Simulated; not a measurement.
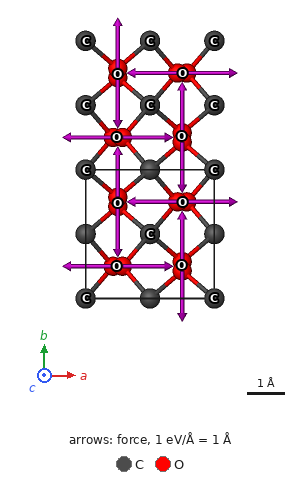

Starting geometry of crystalline CO2 (built on the measured structure type) with the computed forces as purple arrows. A ball-and-stick model of the conventional cell (2 times the calculation's cell), repeated 1 × 2 × 1 with one cell outlined, seen along the c axis. Lengths and directions refer to the drawn axes.

The calculation used DFT, PBE, plane waves, PAW. Set-up: plane-wave cutoff 420 eV; k-point mesh 10 × 10 × 10; occupations fermi dirac; smearing width 0.02 eV; no spin polarisation; cell and atoms relaxed; force threshold 0.005 eV/Å.

Question: Is this structure relaxed? If not, where do the atoms go?

Answer: It isn't relaxed: the largest force vector, on O atoms, is 1.41 eV/Å. The atoms end up moving mostly along the starting forces (cosine between the two patterns 1.00). After 10 accepted moves (14 points after the start) the energy has fallen by 223 meV per atom. The largest force component goes from 1.4 to 0.00043 eV/Å. Pressure: 38.02 GPa at the start and 0.00 GPa at the end. The line search rejected the trial step at point 3 of the run, counted from 0. At 3 points the geometry stayed and the basis and grid were re-selected for the new cell (energy shift of 31.2 meV per atom at most each time). The largest moves relative to the cell, 0.20 Å, are those of O atoms. C stays in place. The volume changes by +26.0 %, with a = b 3.552 → 3.964 Å (+11.6 %), c 5.918 → 5.984 Å (+1.1 %). Near-neighbour distances that change, for instance: C–O 1.383 → 1.402 Å. Bond angles that change, for instance: C–O–C 113.3° → 124.6°. The space group stays I-42d (No. 122). Cost: 31 s on 4 threads of Arm Neoverse V1, on a shared host, peak memory 0.45 GiB.
